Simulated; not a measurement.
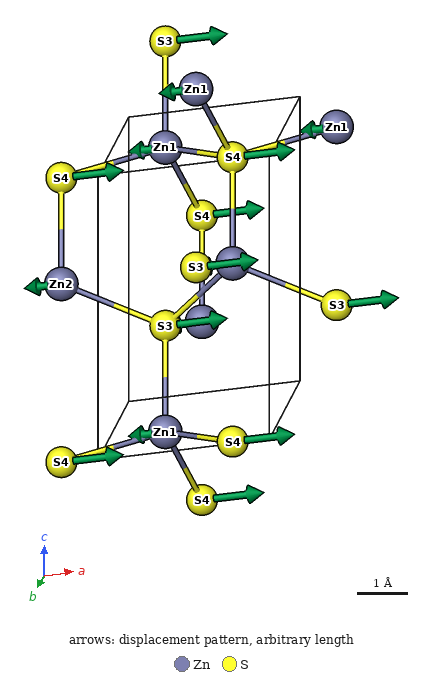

Phonons of solid ZnS relaxed at 8 GPa, space group P6₃mc (No. 186), at the zone centre. The optical levels lie at 60 (×2), 205, 306, 308 (×2), 317 (×2), 367 cm⁻¹. One mode is drawn. The green arrows give the relative displacements of the atoms. A ball-and-stick model of the cell of the calculation, seen from a free direction.

Computed with DFT PBE, scalar-relativistic, plane waves, PAW. Set-up: plane-wave cutoff 420 eV; k-point mesh 12 × 12 × 6; occupations fixed; target pressure 8 GPa; no spin polarisation.

Frequencies are those without the non-analytic (LO–TO) term.

### Which of these frequencies is the drawn mode's?

The level at 308 cm⁻¹. This is the E₁ mode (doubly degenerate; one member of the set is drawn), optical level 4 of 6, counted from below, infrared- and Raman-active by symmetry. The S sublattice moves against the Zn sublattice, along a; it stretches short S–Zn bonds (2.28 Å); the kinetic energy is shared as S 67 %, Zn 33 %. Its infrared intensity is 14 (D/Å)²/amu for the set.

The PBE phonon run behind this took 6.6 min of wall time on one thread of Intel Xeon Platinum 8488C (Sapphire Rapids), with a peak memory of 1.9 GiB. The command was `dft run input.yaml --threads 1 --pin off --max-ram 3072MiB --backend cpu --events-out ev --progress --plain --runs-dir out`. The host was shared, and the program was a development build.
